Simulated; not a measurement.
YSn3

```
CELL_PARAMETERS angstrom
-3.82079 0.00000 -3.82079
-3.82079 0.00000 3.82079
0.00000 7.64158 0.00000
ATOMIC_POSITIONS crystal
Y 0.00000 0.00000 0.02944
Y 0.50000 0.50000 0.52944
Sn 0.50000 0.50000 0.00000
Sn 0.00000 0.00000 0.50000
Sn 0.50000 0.00000 0.25000
Sn 0.00000 0.50000 0.75000
Sn 0.50000 0.00000 0.75000
Sn 0.00000 0.50000 0.25000
```

Space group I4mm; a structure from a database of computed crystals, not necessarily the ambient phase; changed on purpose from its base cell (one atom moved); not relaxed (largest force 0.5 eV/Å); computed without spin polarisation.

Theory: DFT PBE, scalar-relativistic, plane waves, PAW.

Q: What will maps of the valence pseudo-density and electron localisation function show?

A: Y–Sn (3.18 Å): the density is about 0.18 e/Å³ at the midpoint; the ELF peaks at about 0.50 in the valence shell of Sn, 1.4 Å from its nucleus, and drops to about 0.15 between the two atoms: no shared electron pair shows on this line.
Sn–Sn (3.31 Å): ρ at the midpoint is about 0.15 e/Å³; the ELF is about 0.30 at the midpoint.
Y–Sn (3.44 Å): the density is about 0.12 e/Å³ at the midpoint; the ELF peaks at about 0.50 in the valence shell of Sn, 1.5 Å from its nucleus, and drops to about 0.10 between the two atoms; no shared electron pair shows on this line.

Q: Metal or insulator at this level of theory?

A: It has no gap at the Fermi level in this calculation.

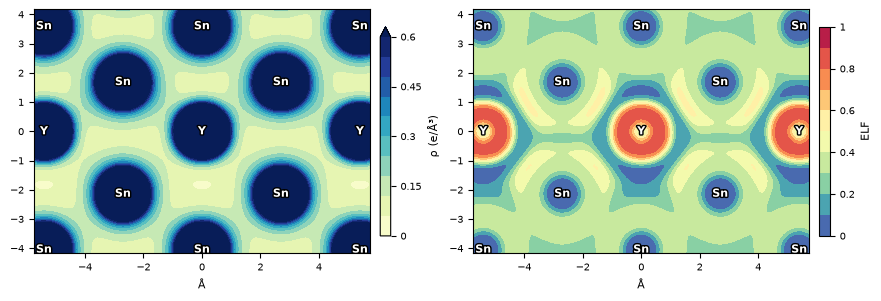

Computed valence pseudo-density and electron localisation function on the (100) plane of the conventional cell, in this order. 

Core electrons are frozen (PAW), and the valence fields are smoothed inside the atomic spheres.

Time and hardware: the PBE single point behind this (4 atoms in its input) took 38 s (wall time) on one thread (processor not recorded). Launch command: `dft run input.yaml --threads 1 --pin off --max-ram 1331MiB --backend cpu --events-out ev --progress --plain --runs-dir out`. The program was a development build.
